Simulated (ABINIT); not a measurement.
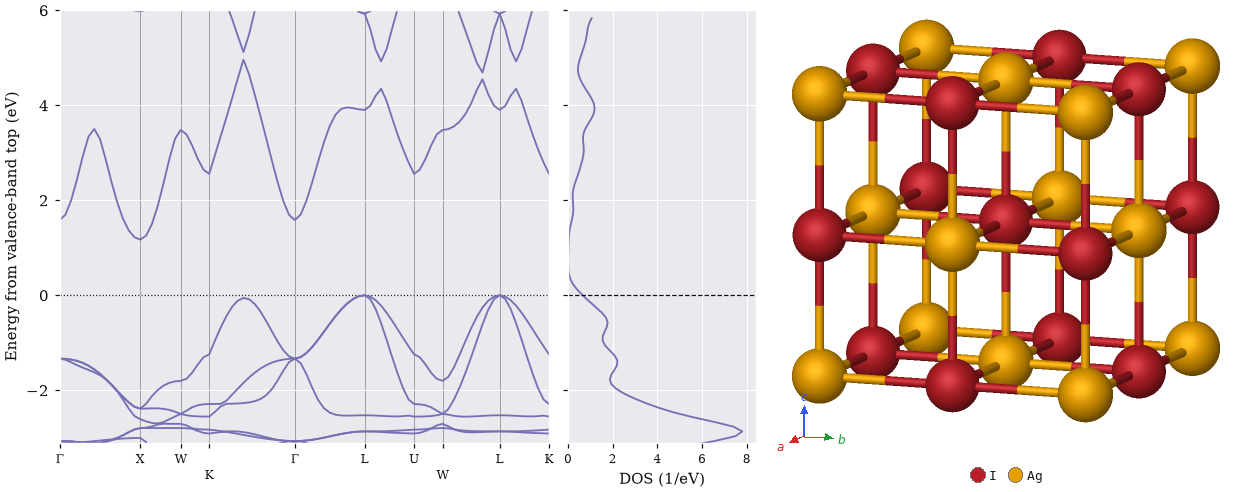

Band structure and density of states, beside the structure. Energies are counted from the top of the valence band. The path runs straight from each named point to the next. The DOS curve is built from the levels of the k mesh with Gaussians 0.55 eV wide, which also blur the band edges; ripples of that width can come from the mesh.

The ABINIT input:

```
# Datasets: ground state, then fixed potential
ndtset 2

# Pseudopotentials
pp_dirpath "./"
pseudos "I.GGA_PBE-JTH.xml, Ag.GGA_PBE-JTH.xml"

# Structure
acell 8.2432531924 8.2432531924 8.2432531924
rprim
     0.0000000000     0.7071067812     0.7071067812
     0.7071067812     0.0000000000     0.7071067812
     0.7071067812     0.7071067812     0.0000000000
ntypat 2
znucl 53 47
natom 2
typat 1 2
xred
     0.5000000000     0.5000000000     0.5000000000
     0.0000000000     0.0000000000     0.0000000000

# Plane-wave basis
ecut 20.0
pawecutdg 40.0

# Exchange and correlation
ixc -497498
usekden 1
pawxcdev 0

# Bands and occupations
occopt 3
tsmear 0.05 eV

# SCF cycle
nstep 100

# Output
iomode 3
prtwf 0
prteig 0
prtebands 0
enunit 1
prtden1 1
prtkden1 1

# Dataset 1
kptopt1 1
ngkpt1 8 8 8
nshiftk1 1
shiftk1 0.0 0.0 0.0
nband1 13
tolvrs1 1.0e-7

# Dataset 2: bands along G-X-W-K-G-L-U-W-L-K
iscf2 -2
getden2 1
getkden2 1
nband2 19
nbdbuf2 4
tolwfr2 1.0e-11
kptopt2 -9
ndivsm2 5
prteig2 1
kptbounds2
     0.0000000000     0.0000000000     0.0000000000
     0.5000000000     0.0000000000     0.5000000000
     0.5000000000     0.2500000000     0.7500000000
     0.3750000000     0.3750000000     0.7500000000
     0.0000000000     0.0000000000     0.0000000000
     0.5000000000     0.5000000000     0.5000000000
     0.6250000000     0.2500000000     0.6250000000
     0.5000000000     0.2500000000     0.7500000000
     0.5000000000     0.5000000000     0.5000000000
     0.3750000000     0.3750000000     0.7500000000
```

System: rocksalt AgI, space group Fm-3m (No. 225), 2 atoms in the primitive cell.

Computed with ABINIT: r2SCAN, JTH PAW PBE v2.0, no spin polarisation, no spin-orbit coupling, 8×8×8 k mesh, 544 eV cutoff, Fermi-Dirac smearing of 0.05 eV.

**Read off the fundamental gap and say whether it is direct.**

The bands leave a gap. The gap along this path is 1.17 eV and indirect, from the valence-band top at L to the conduction-band bottom at X; the smallest direct gap is 2.92 eV, at Γ.

**What are the direct gaps at X, L and W?**

The direct gaps are 3.56 eV at X, 3.90 eV at L and 5.28 eV at W.

**How many bands meet at the valence-band top?**

Two bands meet at the valence-band top at L: it is doubly degenerate (spin aside).

**How much do the top valence band and the lowest conduction band disperse along the path?**

The top valence band spans 2.4 eV and the lowest conduction band 3.8 eV.

The PAW data sets were made with another functional. Spin-orbit coupling is left out, which matters for I. LDA, GGA and most meta-GGA functionals understate gaps. The usual form of AgI is wurtzite or zincblende.

Timing: the r2SCAN band structure behind this (2 atoms in its input) took 71 s of wall time on 4 MPI ranks of Intel Xeon Platinum 8259CL (Skylake/Cascade Lake). Launch command: `mpirun --bind-to none -np 4 abinit run.abi > log 2>&1`. The host was shared with other jobs, which can slow a run.
